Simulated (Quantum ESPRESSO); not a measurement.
Consider HgS.

```yaml
crystal:
  lattice:
    - [4.14500, 0.00000, 0.00000]
    - [-2.07250, 3.58968, 0.00000]
    - [0.00000, 0.00000, 9.49600]
  atoms:
    - { symbol: Hg, position: [0.28020, 0.28020, 0.00000] }
    - { symbol: Hg, position: [0.00000, 0.71980, 0.33333] }
    - { symbol: Hg, position: [0.71980, 0.00000, 0.66667] }
    - { symbol: S, position: [0.51110, 0.51110, 0.50000] }
    - { symbol: S, position: [0.00000, 0.48890, 0.83333] }
    - { symbol: S, position: [0.48890, 0.00000, 0.16667] }
```

Space group P3₂21; not relaxed (largest force 0.3 eV/Å); computed pressure about 4 GPa in this cell.

These are results of Quantum ESPRESSO 7.5, Kohn-Sham DFT of a periodic cell, PBE, SSSP 1.3 efficiency PBE, not measurements.

Question: Predict the valence pseudo-density between the atoms.

Answer: Hg–S (2.37 Å): the density is about 0.67 e/Å³ at the midpoint.

Question: Does the calculation give a band gap?

Answer: It is gapped, with a Kohn–Sham gap of 1.4 eV on the k-point mesh (the band edges may lie off the mesh, which would make the gap smaller).

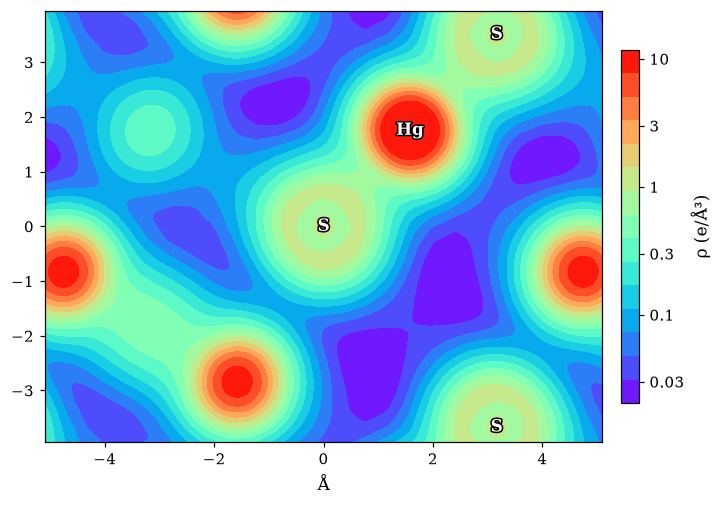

Computed valence pseudo-density on the (110) plane of the conventional cell. Atoms just off the plane (Hg, 0.5 Å away) can leave unmarked features too.

Core electrons are replaced by pseudopotentials, and the valence fields are smoothed inside the atomic spheres.

Timing: the PBE single point behind this (6 atoms in its input) took 98 s on 2 MPI ranks of Intel Xeon Platinum 8488C (Sapphire Rapids). The host was shared with other jobs, which can slow a run.
